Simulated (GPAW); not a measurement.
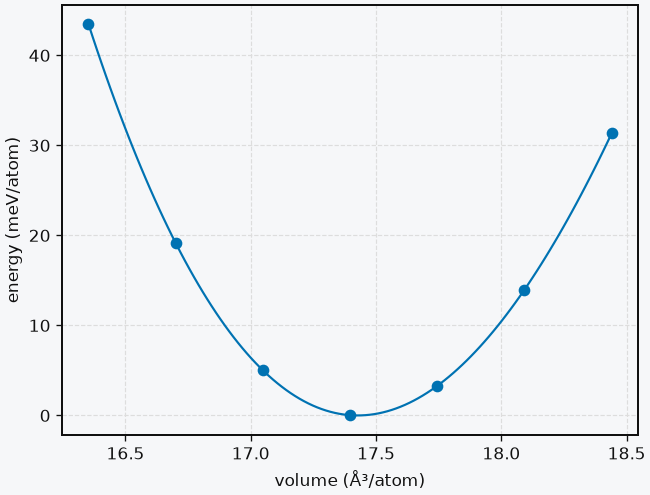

Plotted: energy against volume for TaAs, space group I4_1md (No. 109).

Structure:
```yaml
crystal:
  lattice:
    - [-1.72181, 1.72181, 5.86794]
    - [1.72181, -1.72181, 5.86794]
    - [1.72181, 1.72181, -5.86794]
  atoms:
    - { symbol: Ta, position: [0.49997, 0.49997, 0.00000] }
    - { symbol: Ta, position: [0.24997, 0.74997, 0.50000] }
    - { symbol: As, position: [0.08263, 0.08263, 0.00000] }
    - { symbol: As, position: [0.83263, 0.33263, 0.50000] }
```

How it was computed, with GPAW 26.7.0: PAW DFT in plane waves, on a grid or in atomic orbitals, no spin polarisation; energies at scaled volumes of the given cell, shape and fractions fixed, counted from the fit's minimum, third-order Birch-Murnaghan fit. Level: r2SCAN.

```json
{"setting": "k mesh", "value": "7×7×7"}
{"setting": "occupations", "value": "Fermi–Dirac"}
{"setting": "smearing width", "value": "0.05 eV"}
{"setting": "potentials", "value": "GPAW PAW data sets (gpaw data 1.2.1)"}
{"setting": "wave cutoff", "value": "600 eV"}
{"setting": "program settings", "value": "basis pw"}
```

From this curve and the settings, what does the calculation give for the pressure at the same points?

The pressure falls from 13.70 GPa at volume 16.35 Å³/atom to −9.44 GPa at 18.44 Å³/atom, and changes sign near 17.43 Å³/atom.

```
volume (Å³/atom)  pressure (GPa)
           16.35           13.70
           16.70            8.76
           17.05            4.31
           17.40            0.31
           17.74           -3.29
           18.09           -6.53
           18.44           -9.44
```

Limits of the calculation: the atomic fractions, and in a volume scan the shape, are frozen while scaling, which makes layered, chain and framework solids too stiff.

The r2SCAN equation of state behind this (4 atoms in its input) took 27 min of wall time on 4 MPI ranks of Arm Neoverse V1. The host was shared, so the time is rough.
